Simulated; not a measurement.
FeO

```xyz
8
Lattice="3.0016 -1.7330 2.4520 0.0000 3.4660 2.4520 -3.0016 -1.7330 2.4520" Properties=species:S:1:pos:R:3 pbc="T T T"
Fe    0.0000    0.0000    0.0000
Fe    0.0000   -1.7330    2.4520
Fe   -1.5008    0.8665    2.4520
Fe    1.5008    0.8665    2.4520
O    -1.5008   -0.8665    1.2260
O     1.5008   -0.8665    1.2260
O     0.0000    1.7330    1.2260
O     0.0000    0.0000    3.6780
```

Space group Fm-3m; spin-polarised.

These are results of DFT PBEsol, scalar-relativistic, plane waves, PAW, not measurements.

What can the converged valence pseudo-density, electron localisation function and spin density tell about the bonding?

Fe–O (2.12 Å): ρ is about 0.44 e/Å³ halfway; the ELF peaks at about 0.80 in the valence shell of O, 0.6 Å from its nucleus, and is about 0.15 at the midpoint (no shared electron pair shows on this line).
The largest spin moments sit on Fe: +3.4 μB (×4) in one cell of 8 atoms, with smaller moments on other sites: O (up to +0.34 μB): parallel main moments, as they must be, since the calculation's own cell holds one magnetic site. The cell of the calculation (2 atoms) carries 4.0 μB of net spin moment.

Does the calculation give a band gap?

It has no gap at the Fermi level in this calculation; for some compounds with open d or f shells that is a failure of the functional, or of the magnetic order tried, and not a property.

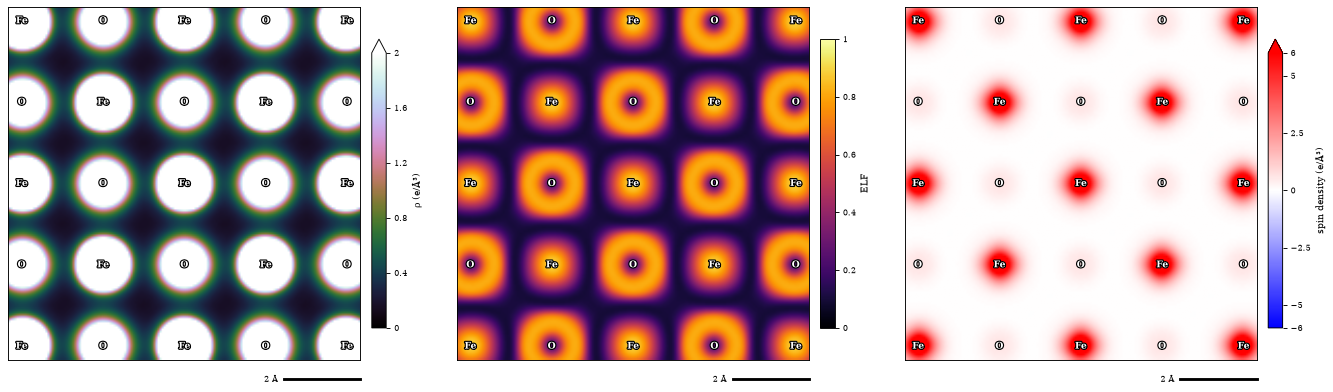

Computed valence pseudo-density, electron localisation function and spin density on the (100) plane of the conventional cell, in this order. 

The density is the valence pseudo-density of a PAW calculation; it isn't the true density close to the nuclei.

Timing: a run of the PBEsol cell relaxation behind this (2 atoms in its input) took 4.3 min of wall time on one thread of Intel Xeon at 2.5 GHz (Skylake/Cascade Lake), with a peak memory of 0.66 GiB. Command: `dft run input.yaml --threads 1 --pin off --max-ram 2560MiB --backend cpu --events-out ev --progress --plain --runs-dir out`. The host was shared, so the time is rough. The program was a development build.
